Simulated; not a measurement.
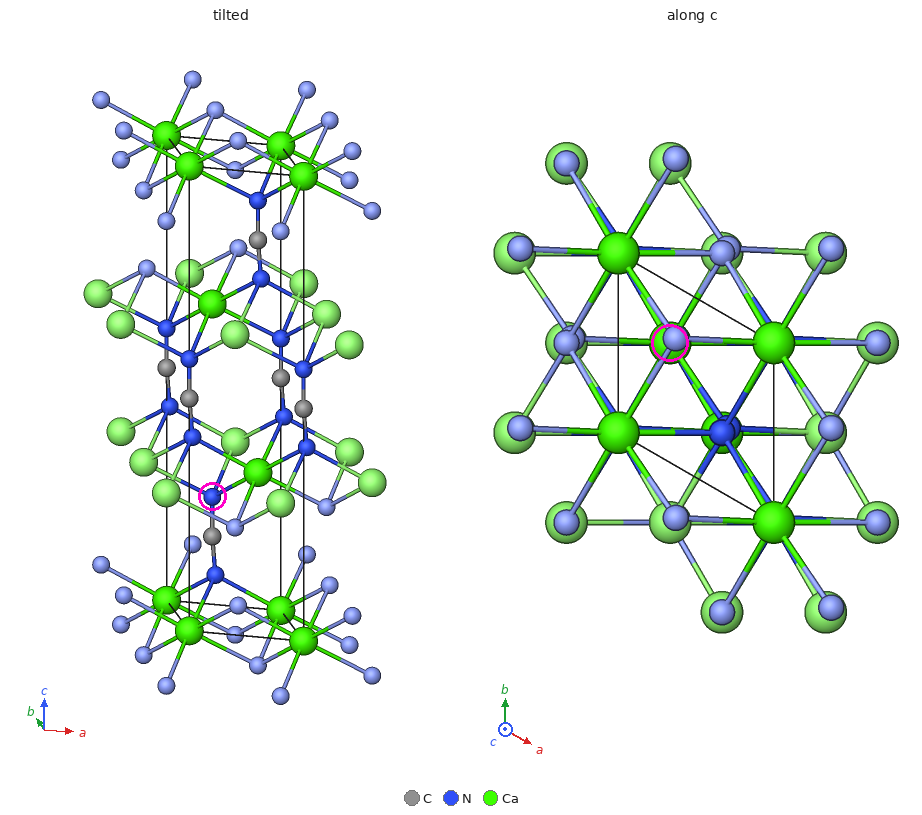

Structure drawing (ball-and-stick), viewed slightly off an axis and along the c axis. Atoms at the boundary of the drawn cell (a repeat of the simulation cell) (the box) are drawn once for each face, edge or corner they touch. Bonds that leave the box are completed with the atoms at their other ends, in fainter colours.

A stick is drawn for C–N up to 1.71 Å, Ca–N up to 3.03 Å (cut-off distances).

Q: Count the atoms and give the formula.

A: CaCN₂. The cell holds 3 Ca, 3 C, 6 N, counting shared atoms by their share.

Q: One atom is circled. What is it, and what surrounds it?

A: It is a nitrogen atom, bonded to three Ca and one C in a distorted tetrahedral arrangement.

Q: Which atoms are bonded to Ca?

A: Each Ca has six N in a distorted octahedral arrangement.

Q: In how many dimensions do the bonds extend?

A: With all bonds counted the structure is a three-dimensional framework. Leaving out the bonds to Ca, what remains is separate CN2 groups.

Its origin is a structure as deposited in the Crystallography Open Database. The cell was then strained or its atoms displaced on purpose. It went into a calculation with the program.

At this level of theory the cell isn't at rest (force components up to 2.0 eV/Å), so its distances can differ from those at equilibrium, the more so the softer the solid.

Cost: the PBE single point behind this (4 atoms in its input) took 80 s on one thread (processor not recorded). Launch command: `dft run input.yaml --threads 1 --pin off --max-ram 1331MiB --backend cpu --events-out ev --progress --plain --runs-dir out`. The program was a development build.
